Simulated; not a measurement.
Start from this file.

```cif
data_structure
_symmetry_space_group_name_H-M 'P 1'
_symmetry_Int_Tables_number 1
_cell_length_a 3.5779
_cell_length_b 3.5779
_cell_length_c 3.5779
_cell_angle_alpha 90.000
_cell_angle_beta 90.000
_cell_angle_gamma 90.000
_cell_volume 45.80
loop_
_atom_site_label
_atom_site_type_symbol
_atom_site_fract_x
_atom_site_fract_y
_atom_site_fract_z
_atom_site_occupancy
Ni1 Ni 0.50000 0.00000 0.50000 1
Ni2 Ni 0.50000 0.50000 0.00000 1
Ni3 Ni 0.00000 0.50000 0.50000 1
Ge1 Ge 0.00000 0.00000 0.00000 1
```

Q: Work out the structure from the coordinates.

A: It has the composition Ni$_{3}$Ge. The structure has Pm-3m (No. 221) symmetry and a primitive cubic lattice. The structure is of the kind named Cu₃Au (L1₂) type. One cell contains 3 Ni, 1 Ge, 4 atoms in all. Ni is linked to eight Ni and four Ge in a cuboctahedral arrangement (2.53 Å to Ni, 2.53 Å to Ge). Each Ge atom is coordinated by twelve Ni in a cuboctahedral arrangement at 2.53 Å. The bonds build a three-dimensional framework.

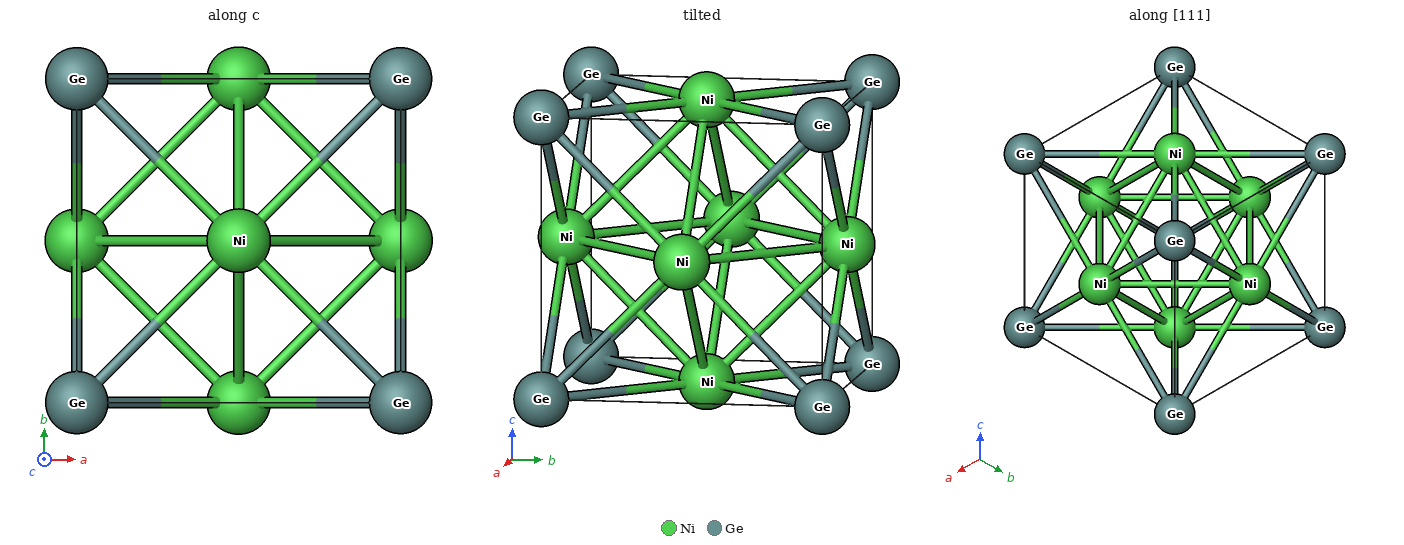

This ball-and-stick model is shown along the c axis, slightly off an axis and along [111]. The outline marks the conventional unit cell.

Origin of the cell: a structure listed in the Materials Project. Earlier steps of the study may have refined or changed the cell and positions. It was run through an electronic-structure code as a DFT input.

The PBE single point behind this (8 atoms in its input) took 8.8 s of wall time on 4 threads of Arm Neoverse V2, with a peak memory of 0.81 GiB. Launch command: `dft run input.yaml --threads 4 --pin off --max-ram 11264MiB --backend cpu --events-out ev --progress --plain --runs-dir out`. The host was shared with other jobs. The program was a development build.
